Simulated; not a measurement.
System: EuGe₃Ir, space group I4mm (No. 107).

Starting cell:
```
CELL_PARAMETERS angstrom
-2.21305 2.21305 5.02439
2.21305 -2.21305 5.02439
2.21305 2.21305 -5.02439
ATOMIC_POSITIONS crystal
Eu 0.00210 0.00210 0.00000
Ge 0.24348 0.74348 0.50000
Ge 0.74348 0.24348 0.50000
Ge 0.58541 0.58541 0.00000
Ir 0.34813 0.34813 0.00000
```

Calculation: plane-wave density functional theory, PAW datasets, Gaussian smearing 0.05 eV: magnetic starts at the geometry given; energies counted from the first row's state on a like mesh; signs (u up, d down) over the magnetic atoms in order. Level: r2SCAN, collinear spin.

PAW set soft_2; wave cutoff 500 eV; k mesh of first row 10×10×10.

Key: 1 = ferromagnetic (signs u); 2 = no spin polarisation; 3 = small parallel starting moments (signs u).

Describe the result: the energy relative to the first start of each magnetic start.

Among these starts the lowest are no. 1 and no. 3, which are equal within what the calculation resolves; no. 2 is 1469 meV/atom higher.

| magnetic start | energy relative to the first start (meV/atom) | largest moment (μB) | pressure (GPa) |
| --- | --- | --- | --- |
| no. 1 | 0 | 6.743 | 0.0 |
| no. 2 | 1469 | 0.000 | −2.1 |
| no. 3 | 0 | 6.743 | 0.0 |

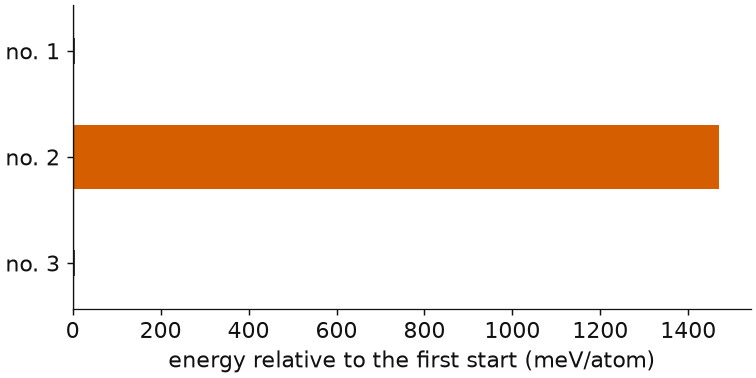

Wall times with 5 atoms in the input, where recorded: r2SCAN single point (2 runs), 2.1 to 5 min each; r2SCAN fixed-volume relaxation, 4.7 min. They ran on 4 threads of Arm Neoverse V1. This isn't a like-for-like benchmark. The hosts were shared, so the times are rough. The program was a development build.
